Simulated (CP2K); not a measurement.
# Energy of HgSe along an even scaling of the cell

System: HgSe (F-43m, 2 atoms in the cell).
Method: Kohn-Sham DFT of a periodic cell, PBEsol, GTH-PBE with UZH-TZVP basis, no spin polarisation (CP2K 2026.2).

The 6 runs differ only in the geometry, by an even scaling of the cell at fixed fractional positions. The structure derives from an entry of the Crystallography Open Database.

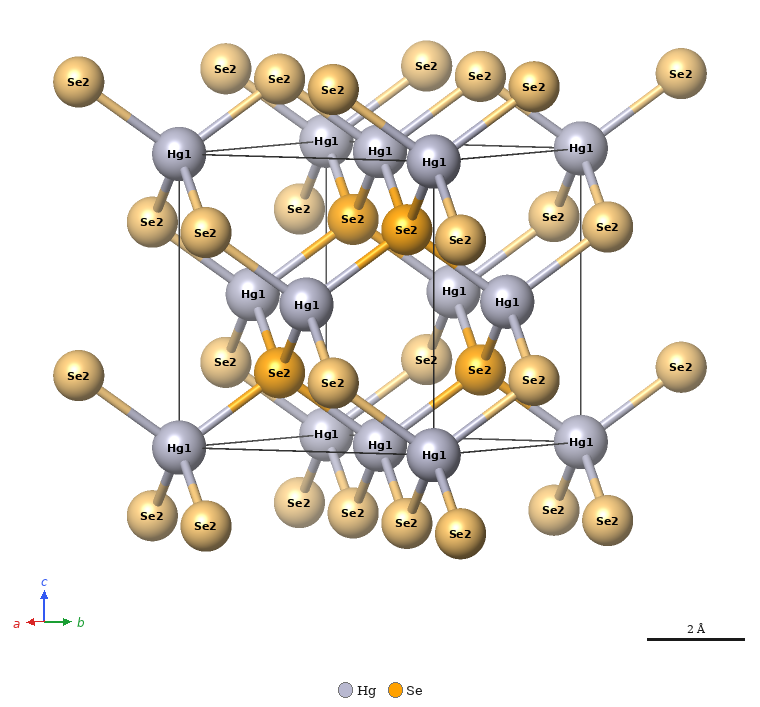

Figure 1. The structure of run 4 (ball-and-stick view of the cell 4 times as large as that of the calculation, set on its symmetry axes, seen at an oblique angle; neighbours outside the cell are drawn fainter; atoms are numbered from 1 in the order of the input).

### Input of run 4
```
&GLOBAL
  PROJECT hgse_eos
  RUN_TYPE ENERGY_FORCE
  PRINT_LEVEL LOW
&END GLOBAL
&FORCE_EVAL
  METHOD QS
  STRESS_TENSOR ANALYTICAL
  &DFT
    BASIS_SET_FILE_NAME BASIS_MOLOPT_UZH
    POTENTIAL_FILE_NAME POTENTIAL_UZH
    WFN_RESTART_FILE_NAME previous-RESTART.kp
    &MGRID
      CUTOFF 450
      REL_CUTOFF 60
      NGRIDS 4
    &END MGRID
    &QS
      METHOD GPW
      EPS_DEFAULT 1.0E-10
    &END QS
    &KPOINTS
      SCHEME MONKHORST-PACK 8 8 8
      GAMMA_CENTERED T
      SYMMETRY T
      SYMMETRY_BACKEND SPGLIB
    &END KPOINTS
    &SCF
      SCF_GUESS RESTART
      EPS_SCF 1.0E-6
      MAX_SCF 100
      ADDED_MOS 10
      CHOLESKY OFF
      EPS_EIGVAL 1.0E-7
      &DIAGONALIZATION ON
        ALGORITHM STANDARD
      &END DIAGONALIZATION
      &MIXING ON
        METHOD BROYDEN_MIXING
        ALPHA 0.4
        BETA 1.5
        NBUFFER 8
      &END MIXING
      &SMEAR ON
        METHOD FERMI_DIRAC
        ELECTRONIC_TEMPERATURE [K] 580.226
      &END SMEAR
    &END SCF
    &XC
      &XC_FUNCTIONAL
        &GGA_X_PBE_SOL
        &END GGA_X_PBE_SOL
        &GGA_C_PBE_SOL
        &END GGA_C_PBE_SOL
      &END XC_FUNCTIONAL
    &END XC
    &PRINT
      &KPOINTS ON
      &END KPOINTS
      &MULLIKEN ON
      &END MULLIKEN
      &MO ON
        ENERGIES T
        OCCUPATION_NUMBERS T
        &EACH
          QS_SCF 0
        &END EACH
        ADD_LAST NUMERIC
      &END MO
    &END PRINT
  &END DFT
  &SUBSYS
    &CELL
      ABC 4.3262580642 4.3262580643 4.3262580642
      ALPHA_BETA_GAMMA 59.9999999997 59.9999999999 60.0000000005
      PERIODIC XYZ
    &END CELL
    &COORD
      Hg  0.0000000000 0.0000000000 0.0000000000
      Se  6.4893870963 3.7466493870 2.6492811882
    &END COORD
    &KIND Hg
      BASIS_SET TZVP-MOLOPT-PBE-GTH-q12
      POTENTIAL GTH-PBE-q12
    &END KIND
    &KIND Se
      BASIS_SET TZVP-MOLOPT-PBE-GTH-q6
      POTENTIAL GTH-PBE-q6
    &END KIND
    &PRINT
      &ATOMIC_COORDINATES ON
      &END ATOMIC_COORDINATES
      &CELL ON
      &END CELL
    &END PRINT
  &END SUBSYS
  &PRINT
    &FORCES ON
    &END FORCES
    &STRESS_TENSOR ON
    &END STRESS_TENSOR
  &END PRINT
&END FORCE_EVAL
```

Command:
```bash
OMP_NUM_THREADS=1 cp2k.psmp -i hgse_eos.inp -o hgse_eos.out
```

Run 5 has the same physical settings and fractional positions; its lattice vectors (Å) are:
```
   4.354351    0.000000    0.000000
   2.177176    3.770979    0.000000
   2.177176    1.256993    3.555313
```

### Results, with one run withheld

| run | volume per atom (Å³) | free energy per atom, from the lowest run given (meV) | pressure (GPa) |
| --- | --- | --- | --- |
| 1 | 26.383 | 67.12 | 7.63 |
| 2 | 26.944 | 43.49 | 5.89 |
| 3 | 27.505 | 25.60 | 4.35 |
| 4 | 28.628 | 4.63 | 1.74 |
| 5 | 29.189 | ? | ? |
| 6 | 29.751 | 0.00 | −0.34 |

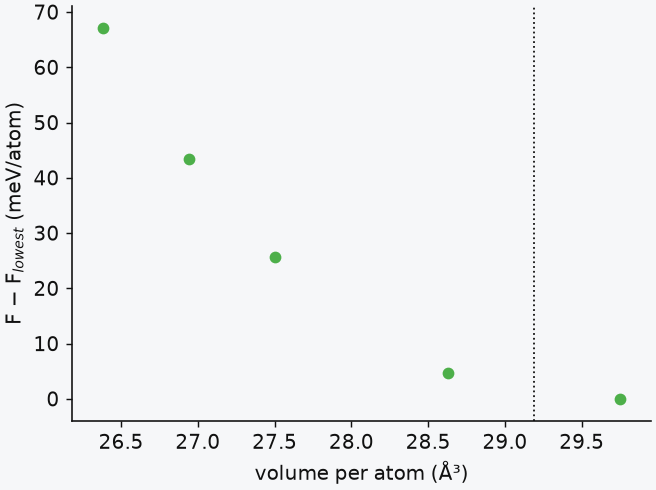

Figure 2. Free energy per atom of the runs given; the dotted line marks run 5.

What should run 5 give?

A cubic polynomial in V^(−2/3) (the Birch–Murnaghan form), fitted to the 5 runs given, misses them by under 0.01 meV per atom. With x = V^(−2/3) − 0.10897 Å⁻², it reads F = 18.298 + 8606.9 x + 1.0211e+06 x² + 4.7607e+06 x³ (meV per atom). At run 5 it gives 0.50 meV per atom, and the run itself gives 0.50. The slope of the fit gives a pressure −dF/dV of 0.64 GPa there, and the run prints 0.64 GPa. The fit has its minimum at 29.550 Å³ per atom, where V d²F/dV² gives 50.6 GPa: the bulk modulus at this level, since symmetry fixes the shape and the positions.

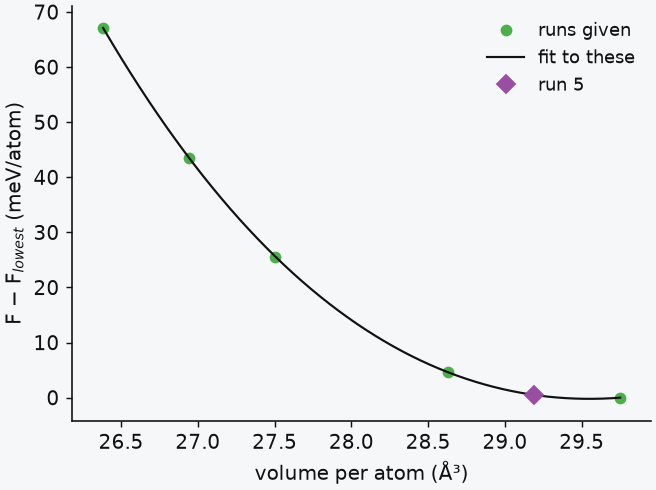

Figure 3. The fit and the withheld run.

### Some lines of the output (run 5)
```
[...]
 CELL| Volume [angstrom^3]:                                            58.378837
 CELL_REF| Volume [angstrom^3]:                                        58.378837
                        Smear method:                                FERMI_DIRAC
  Step     Update method      Time    Convergence         Total energy    Change
  Fermi energy:                                                 0.13737094082314
  Total energy:                                               -50.45882536587447
  Total energy (extrapolated to T->0):                        -50.45881402073373
 MO| E(Fermi):            0.137371 a.u.          3.738053 eV
 MO| Band gap:            0.169032 a.u.          4.599598 eV
 MO| Band gap:            0.176699 a.u.          4.808228 eV
 MO| Band gap:            0.170290 a.u.          4.633818 eV
 MO| Band gap:            0.174337 a.u.          4.743950 eV
 MO| Band gap:            0.186700 a.u.          5.080358 eV
```

Notes: Spin–orbit coupling is left out, which matters for Hg.

Run times: 6 timed runs behind this (PBEsol single point; inputs of 2 atoms) took 30 to 34 s of wall time each (median 31 s), on one thread of Arm Neoverse V1. The hosts were shared with other jobs, which can slow a run.
